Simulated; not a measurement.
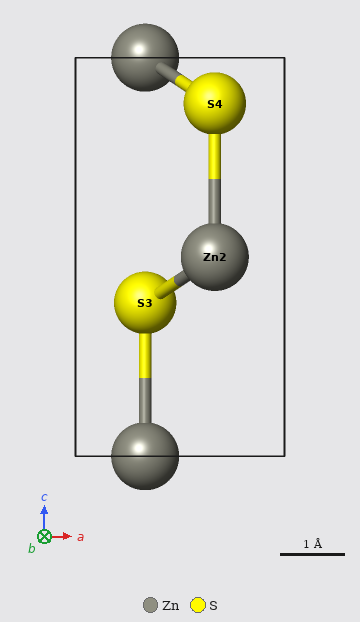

Fig. 1: The structure (ball-and-stick view of the cell of the calculation, along the b axis; atoms are numbered from 1 in the order of the input). An atom can appear more than once, as a periodic image. Near neighbours in the periodic cell (some may lie outside the picture): Zn has 4 S at 2.32 to 2.42 Å; S has 4 Zn at 2.32 to 2.42 Å.

## Band-structure calculation of ZnS

The run: band-structure calculation of ZnS (P6₃mc, 4 atoms in the cell). Method and program: DFT, PBEsol, all-electron LAPW, scalar-relativistic, no spin polarisation.

The structure derives from an entry of the Crystallography Open Database. It belongs to a series of runs on one base structure; here: zz strain of +1 %. Figures and captions count atoms from 1; the log counts them from 0 in places.

**Output**
```
LAPW: plane waves up to 8.692 Å⁻¹, error target 1.0e-3 eV per atom; small_component_spin mean_spin; S in spheres of 1.029 Å, 14 of its electrons in bands, Dirac shells []; Zn in spheres of 1.288 Å, 20 of its electrons in bands, Dirac shells [] (how accurate: hamiltonian.pseudopotentials.lapw.basis_error, Limitations)
Engine: dft, aarch64-unknown-linux-gnu
Pseudopotentials: kind: all_electron
Pseudopotential: Zn, LAPW, valence charge 20, lapw/all_electron/scalar/gaussian/Zn, Koelling and Harmon's equation, gaussian nucleus
Pseudopotential: S, LAPW, valence charge 14, lapw/all_electron/scalar/gaussian/S, Koelling and Harmon's equation, gaussian nucleus
Functional definition: PBEsol
  exchange = pbesol_x
  correlation = pbesol_c
Crystal: 4 atoms, lattice volume = 79.195 Å³
Basis set: ecut = 287.8723330660141 eV, 881 PW (Γ), exchange–correlation at level 2
Bands: 41, of which v1, the nominal top of the filled ones, is band 34 counted from 1 (33 counted from 0)
Symmetry: 12 space group operations
Space group: P63mc (ITA 186), of the structure as read, at distance tolerance 4.3e-5 Å
k-points: 30 of 320 (time reversal used)
Non-local potential: Zn, projectors of the file, none
Non-local potential: S, projectors of the file, none
Initial density: superposition of atomic densities (chi_scale 0.1, normalization cell, long waves kept (reshape's long-wave potential 0.00 eV rms))
Initial wavefunctions: plane waves of lowest kinetic energy (no species holds an atomic orbital)
Functional: x = pbesol(κ = 0.804, μ = 0.12345679012345678), c = pbesol(β = 0.046)
iter 1 solved again at ethr=2.77e-3 eV; its pass at ethr=1.00e-1 eV (dr2=1.88e0 eV) is discarded
SCF iter   1: F=—  HF=-119364.929516 eV  |F-HF|=—  |Δ(HF+E_count)|=         —  Δρ=3.86e-2  dr2=1.89e0  ethr=2.77e-3  ⟨swp⟩=2.0  Hψ=8338  notcnv=0
preconditioner: auto → Resta (q_TF=auto, 2.660 Å⁻¹)  ε∞=6.0  [insulator: Δε(μ)=2.313 eV  Ē_g=11.145 eV  σ=0.030 eV  W_gap=1.00  n_scr=22 (ndim 8)  ℏωp=25.0 eV  f_vac=0.109  D(μ)=0.00/eV (n_scr^D=0)  ε∞_Penn≈6.0]
SCF iter   2: F=—  HF=-119364.281114 eV  |F-HF|=—  |Δ(HF+E_count)|=   6.48e-1  Δρ=1.74e-2  dr2=3.32e-1  ethr=2.77e-3  ⟨swp⟩=2.9  Hψ=3633  notcnv=0
SCF iter   3: F=—  HF=-119364.162098 eV  |F-HF|=—  |Δ(HF+E_count)|=   1.19e-1  Δρ=1.24e-2  dr2=1.75e-1  ethr=4.88e-4  ⟨swp⟩=2.0  Hψ=3580  notcnv=0
SCF iter   4: F=—  HF=-119364.087327 eV  |F-HF|=—  |Δ(HF+E_count)|=   7.48e-2  Δρ=5.11e-3  dr2=2.44e-2  ethr=2.58e-4  ⟨swp⟩=2.4  Hψ=3598  notcnv=0
iter 5 solved again at ethr=1.39e-6 eV; its pass at ethr=3.58e-5 eV (dr2=9.45e-4 eV) is discarded
SCF iter   5: F=—  HF=-119364.089137 eV  |F-HF|=—  |Δ(HF+E_count)|=         —  Δρ=9.85e-4  dr2=9.41e-4  ethr=1.39e-6  ⟨swp⟩=2.0  Hψ=6104  notcnv=0
the basis was enlarged: its passes take 3.6 MiB over the memory plan, 1 of 1 planned eigensolver slots
SCF iter   6: F=—  HF=-119364.089986 eV  |F-HF|=—  |Δ(HF+E_count)|=   8.50e-4  Δρ=3.51e-4  dr2=1.44e-4  ethr=1.38e-6  ⟨swp⟩=3.0  Hψ=3457  notcnv=0
SCF iter   7: F=—  HF=-119364.090228 eV  |F-HF|=—  |Δ(HF+E_count)|=   2.42e-4  Δρ=8.40e-5  dr2=9.85e-6  ethr=2.12e-7  ⟨swp⟩=3.0  Hψ=3647  notcnv=0
SCF iter   8: F=—  HF=-119364.090248 eV  |F-HF|=—  |Δ(HF+E_count)|=   1.95e-5  Δρ=2.30e-5  dr2=6.47e-7  ethr=1.45e-8  ⟨swp⟩=3.0  Hψ=3707  notcnv=0
SCF iter   9: F=-119364.090248 eV  HF=-119364.090248 eV  |F-HF|=4.22e-8  |Δ(HF+E_count)|=   2.93e-7  Δρ=4.33e-6  dr2=1.94e-8  ethr=9.51e-10  ⟨swp⟩=3.0  Hψ=3593  notcnv=0
SCF 1 converged in 9 iterations: F = -119364.090248 eV  dr2 = 1.94e-8
```

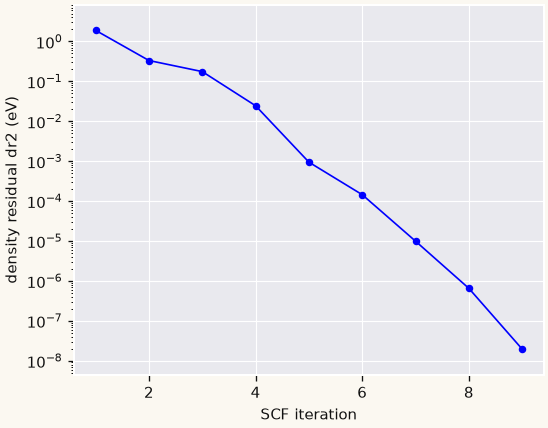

Fig. 2: Convergence of the self-consistent field: density residual dr2 against the SCF iteration. The residual falls at every step.

```
NSCF: frozen V_eff on 41 k-points
SCF converged after 9 iterations
Free energy (F): -119364.090248 eV
Harris-Foulkes:  -119364.090248 eV  (|F-HF|=4.22e-8)
Internal energy: -119364.090248 eV  (E = F + TS)
E sigma→0 (E₀):  -119364.090248 eV
Fermi energy:    8.205919 eV
--- Per-component energies (eV) ---
  E_band       = -3765.911474
  E_kinetic    = 121237.904389
  E_xc         = -5184.062073
  E_electrostatic = -235417.932564  (all electrons and nuclei)
  E_smearing   = -0.000000  (= −TS)
  E_closure    = 0.000000  (closes the sum)
  E_atoms      = -119348.991226  (free atoms, spherical and without spin; not in F)
  Σ components = -119364.090248   (vs F -119364.090248, Δ=0.00e0)
  Basis errors (estimates in eV, not in F): energy 4.5e-4 per atom: plane waves 4.1e-4 (2.4e-4 summed), levels above the bands 9.5e-92, relativity 1.0e-8, radial functions 4.1e-5, core shells 4.2e-11; eigenvalues (radial functions only) 1.1e-6; not estimated: angular momenta, meshes, grids; target (lapw.basis_error) 1.0e-3; muffin-tin radii S 1.029 Å, Zn 1.288 Å
--- Forces (eV/Å), atoms counted from 1 ---
  atom   1  Zn     0.00000000     0.00000000     0.33330047
  atom   2  Zn    -0.00000000    -0.00000000     0.33330047
  atom   3  S      0.00000000     0.00000000    -0.33330423
  atom   4  S     -0.00000000    -0.00000000    -0.33330423
  max |Σ_I F_I| component: 7.52e-6 eV/Å
--- Stress (GPa, compression-positive) ---
       -0.943484       0.000000       0.000000
        0.000000      -0.943484       0.000000
        0.000000       0.000000      -3.789720
  P = ⅓ Tr σ = -1.8922 GPa (-18.922 kbar)
--- Band table (eV; the first three rows and the last of 30) ---
  k-point 0: bands = ["-197.1158", "-197.1158", "-142.1709", "-142.1709", "-142.1709", "-142.1709", "-142.1653", "-142.1653", "-117.3901", "-117.3900", "-71.7244", "-71.7242", "-71.7185", "-71.7185", "-71.7185", "-71.7185", "-5.9802", "-5.0822", "0.7852", "0.7852", "0.8457", "0.8457", "0.8661", "1.2609", "1.2609", "1.3372", "1.3372", "1.4818", "2.0064", "6.3421", "6.3421", "7.1381", "7.1571", "7.1571", "9.2231", "10.0903", "13.3896", "13.3896", "13.5542", "14.6667", "14.6667"]
  k-point 1: bands = ["-197.1158", "-197.1158", "-142.1709", "-142.1709", "-142.1709", "-142.1709", "-142.1653", "-142.1653", "-117.3901", "-117.3900", "-71.7244", "-71.7242", "-71.7185", "-71.7185", "-71.7185", "-71.7185", "-5.9062", "-5.1825", "0.7889", "0.7889", "0.8378", "0.8378", "0.8623", "1.1784", "1.2699", "1.2699", "1.3317", "1.3317", "2.6269", "6.3454", "6.4143", "6.4143", "7.0728", "7.0728", "9.9021", "10.1912", "13.3033", "13.4438", "13.4438", "14.4501", "14.4501"]
  k-point 2: bands = ["-197.1158", "-197.1158", "-142.1709", "-142.1709", "-142.1709", "-142.1709", "-142.1653", "-142.1653", "-117.3901", "-117.3900", "-71.7243", "-71.7243", "-71.7185", "-71.7185", "-71.7185", "-71.7185", "-5.7027", "-5.4280", "0.8006", "0.8006", "0.8193", "0.8193", "0.8710", "0.9497", "1.2917", "1.2917", "1.3153", "1.3153", "3.7230", "5.0209", "6.6083", "6.6083", "6.8593", "6.8593", "10.4480", "10.5576", "13.3553", "13.6452", "13.6452", "14.0161", "14.0161"]
  k-point 29: bands = ["-197.1158", "-197.1158", "-142.1709", "-142.1709", "-142.1709", "-142.1709", "-142.1653", "-142.1653", "-117.3900", "-117.3900", "-71.7243", "-71.7243", "-71.7187", "-71.7186", "-71.7186", "-71.7186", "-4.8190", "-4.7767", "0.9210", "0.9765", "0.9824", "1.0343", "1.1533", "1.1564", "1.2704", "1.2733", "1.5713", "1.6167", "2.3422", "2.4685", "3.9865", "4.4532", "5.6623", "5.8958", "11.4227", "11.7417", "13.0353", "13.5115", "14.1784", "14.6590", "16.4781"]
```

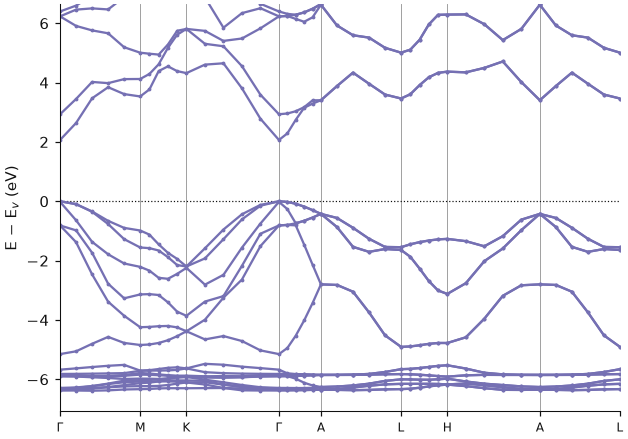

Fig. 3: Band structure along Γ–M–K–Γ–A–L–H–A–L, with energies from the valence-band top. There is a gap of 2.07 eV on this path, direct, at Γ.

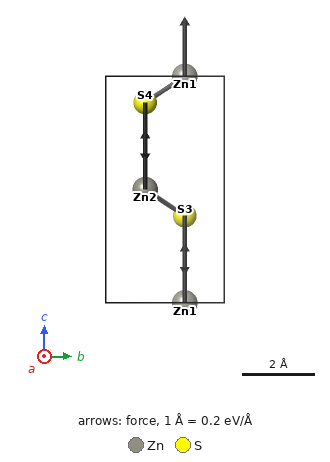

Fig. 4: Forces on the atoms as black arrows (ball-and-stick view of the cell of the calculation, along the a axis; atoms are numbered from 1 in the order of the input). The largest act on S3, S4 (0.33 eV/Å); Zn1, Zn2 (0.33 eV/Å). The geometry is not a stationary point of this energy.

This output came from the following input.

**The input**
```yaml
crystal:
  lattice:
    - [3.8109987816, 0.0, 0.0]
    - [-1.9054993908, 3.3004217586, 0.0]
    - [0.0, 0.0, 6.29634]
  atoms:
    - { symbol: Zn, position: [0.3333333333, 0.6666666667, 0.0] }
    - { symbol: Zn, position: [0.6666666667, 0.3333333333, 0.5] }
    - { symbol: S, position: [0.3333333333, 0.6666666667, 0.385] }
    - { symbol: S, position: [0.6666666667, 0.3333333333, 0.885] }
kpoints:
  mp_grid: { grid: [8, 8, 5] }
  band_path:
    path:
      - [0.0, 0.0, 0.0]
      - [0.5, 0.0, 0.0]
      - [0.3333333333, 0.3333333333, 0.0]
      - [0.0, 0.0, 0.0]
      - [0.0, 0.0, 0.5]
      - [0.5, 0.0, 0.5]
      - [0.3333333333, 0.3333333333, 0.5]
      - [0.0, 0.0, 0.5]
      - [0.5, 0.0, 0.5]
    npoints: 5
scf:
  occupations: { method: fermi_dirac, width: 0.03 }
hamiltonian:
  xc: pbesol
  pseudopotentials: { kind: all_electron, lapw: { basis_error: 0.001 } }
output:
  forces: true
  stress: true
  eigenvalues: true
```

Command:
```bash
dft run input.yaml --threads 1 --pin off --max-ram 4096MiB --backend cpu --events-out ev --progress --plain --runs-dir out
```

**Summary**

- outcome: converged
- space group (tolerance 0.01 Å): P6₃mc (186)
- electrons in bands (core shells apart): 68
- free energy: −119364.0902 eV
- Fermi energy: 8.206 eV
- gap on the k-point mesh: 2.07 eV
- pressure: −1.89 GPa
- largest force (length of the vector): 0.333 eV/Å
- hardware: 1 thread of Arm Neoverse V2, 112 GiB of memory available, shared host
- wall time: 56 s
- peak memory: 0.39 GiB
